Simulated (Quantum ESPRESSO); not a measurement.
# Energy of VO2 along an even scaling of the cell

System: VO2 (P4₂/mnm, 6 atoms in the cell).
Method: Kohn-Sham DFT of a periodic cell, PBE, GBRV 1.5 PBE, spin-polarised (Quantum ESPRESSO 7.5).

The 7 runs differ only in the geometry, by an even scaling of the cell at fixed fractional positions. The structure derives from a Materials Project entry.

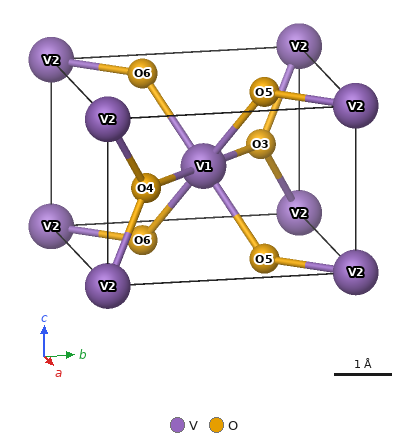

Figure 1. The structure of run 4 (ball-and-stick view of the cell of the calculation, seen slightly off an axis; atoms are numbered from 1 in the order of the input). An atom can appear more than once, as a periodic image.

### Input of run 4
```
&CONTROL
  calculation = 'scf'
  prefix = 'pwscf'
  outdir = './tmp'
  pseudo_dir = './pseudo'
  tprnfor = .true.
  tstress = .true.
  disk_io = 'nowf'
/
&SYSTEM
  ibrav = 0
  nat = 6
  ntyp = 2
  ecutwfc = 45
  ecutrho = 360
  nbnd = 37
  occupations = 'smearing'
  smearing = 'fd'
  degauss = 0.00367493
  nspin = 2
  starting_magnetization(1) = 0.1538
  starting_magnetization(2) = 0
/
&ELECTRONS
  conv_thr = 1.2d-09
  electron_maxstep = 120
  mixing_beta = 0.3
/
ATOMIC_SPECIES
V     50.9415 v_pbe_v1.4.uspp.F.UPF
O     15.9990 o_pbe_v1.2.uspp.F.UPF
CELL_PARAMETERS angstrom
   4.5072020454    0.0000000000    0.0000000000
   0.0000000000    4.5072020454    0.0000000000
   0.0000000000    0.0000000000    3.0444500000
ATOMIC_POSITIONS crystal
V      0.5000000000    0.5000000000    0.5000000000
V      0.0000000000    0.0000000000    0.0000000000
O      0.2003580000    0.7996420000    0.5000000000
O      0.7996420000    0.2003580000    0.5000000000
O      0.7003580000    0.7003580000    0.0000000000
O      0.2996420000    0.2996420000    0.0000000000
K_POINTS automatic
5 5 8 0 0 0
```

Command:
```bash
OMP_NUM_THREADS=1 pw.x -in pw.in > pw.out
```

Run 2 differs from it as follows:
```diff
-   4.5072020454    0.0000000000    0.0000000000
-   0.0000000000    4.5072020454    0.0000000000
-   0.0000000000    0.0000000000    3.0444500000
+   4.4462864423    0.0000000000    0.0000000000
+   0.0000000000    4.4462864423    0.0000000000
+   0.0000000000    0.0000000000    3.0033037399
```

### Results, with one run withheld

| run | volume per atom (Å³) | free energy per atom, from the lowest run given (meV) | pressure (GPa) |
| --- | --- | --- | --- |
| 1 | 9.689 | 1.64 | 5.72 |
| 2 | 9.896 | ? | ? |
| 3 | 10.102 | 0.00 | −4.43 |
| 4 | 10.308 | 8.27 | −8.69 |
| 5 | 10.514 | 21.73 | −12.50 |
| 6 | 10.720 | 39.84 | −15.89 |
| 7 | 10.926 | 62.07 | −18.91 |

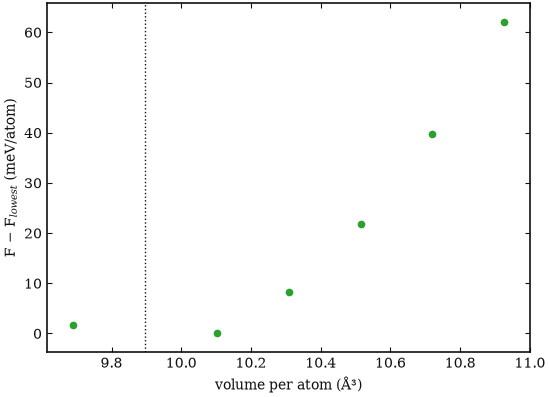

Figure 2. Free energy per atom of the runs given; the dotted line marks run 2.

Estimate the energy of run 2 from the others.

A cubic polynomial in V^(−2/3) (the Birch–Murnaghan form), fitted to the 6 runs given, misses them by at most 0.01 meV per atom. With x = V^(−2/3) − 0.21038 Å⁻², it reads F = 11.393 − 4424.4 x + 3.4994e+05 x² + 3.9704e+05 x³ (meV per atom). At run 2 it gives −2.46 meV per atom, and the run itself gives −2.44. The slope of the fit gives a pressure −dF/dV of 0.53 GPa there, and the run prints 0.36 GPa. The two needn't agree exactly: the fit is approximate, and the printed stress carries an error of its own. The fit has its minimum at 9.918 Å³ per atom, where V d²F/dV² gives 241 GPa. Cell shape and fractional positions are held, so this is the stiffness under even scaling; the relaxed bulk modulus wasn't computed.

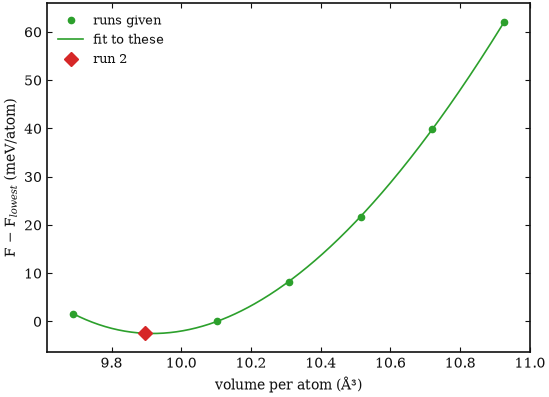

Figure 3. The fit and the withheld run.

### Some lines of the output (run 2)
```
[...]
     total energy              =    -419.78532649 Ry
     total energy              =    -419.78569625 Ry
     total energy              =    -419.78570903 Ry
     total energy              =    -419.78572146 Ry
     total energy              =    -419.78572423 Ry
     total energy              =    -419.78572407 Ry
     total energy              =    -419.78572481 Ry
     total energy              =    -419.78572486 Ry
     total energy              =    -419.78572488 Ry
     the Fermi energy is    10.8895 ev
!    total energy              =    -419.78572489 Ry
     The total energy is F=E-TS. E is the sum of the following terms:
     Computing stress (Cartesian axis) and pressure
          total   stress  (Ry/bohr**3)                   (kbar)     P=        3.59
```

Notes on the run: negative rho.

Timing: 7 timed runs behind this (PBE single point; inputs of 6 atoms) took 80 s to 1.8 min of wall time each (median 1.7 min), on one thread of Intel Xeon at 2.6 GHz (Ice Lake). The hosts were shared, so the times are rough.
